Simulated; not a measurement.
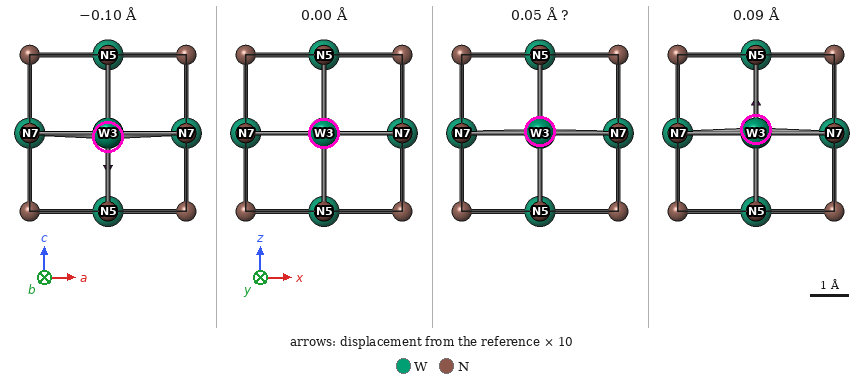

A scan of a crystal of W₃N₄ (Pm-3m): an N atom (one in each cell of 7 atoms) is moved along Cartesian [0 0 1], all else fixed. Style: ball-and-stick. Shown: the cell of the calculation, along the b axis. The ringed atoms are those of the scanned coordinate. Purple arrows: displacements from the reference.

All numbers below come from DFT PBE, scalar-relativistic, plane waves, PAW. (plane-wave cutoff 420 eV; k-point mesh 10 × 10 × 10; occupations gaussian; smearing width 0.15 eV; no spin polarisation). Energies (free energies at the smearing named) are counted from the relaxed crystal.

```csv
displacement (Å),E − E(ref) (meV/cell)
−0.10,18.9
−0.06,6.0
−0.02,0.6
0.00,0.0
0.03,1.4
0.04,2.6
0.05,?
0.07,8.4
0.08,11.3
0.09,14.8
```

Fill in the missing row.

Answer. A straight line between the two neighbours gives 4.5 meV/cell. A cubic through the four nearest rows (0.03, 0.04, 0.07, 0.08) gives, with Lagrange weights, (−0.3000)(1.4) + (1.0000)(2.6) + (0.5000)(8.4) + (−0.2000)(11.3) = 4.1 meV/cell. The calculation gives 4.1 meV/cell, so the cubic is right to the digits shown and the straight line 0.4 meV/cell too high, as the curve bends upwards here.

The whole profile:

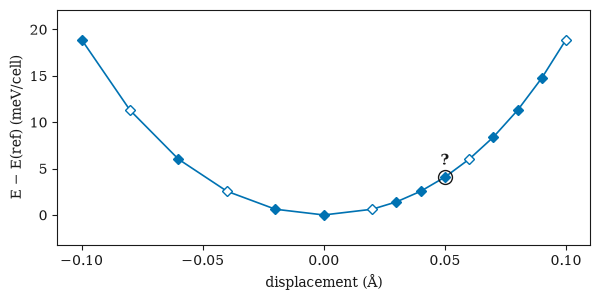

Time and hardware: 10 of the runs behind this (PBE single point; inputs of 7 atoms) took 6.6 to 9.8 s of wall time each (median 7.4 s), on 2 threads of Intel Xeon 6975P-C (Granite Rapids) or Intel Xeon at 2.5 GHz (Skylake/Cascade Lake). Launch command: `dft run input.yaml --threads 2 --pin off --max-ram 5120MiB --backend cpu --events-out ev --progress --plain --runs-dir out`. The hosts were shared, and the program was a development build.
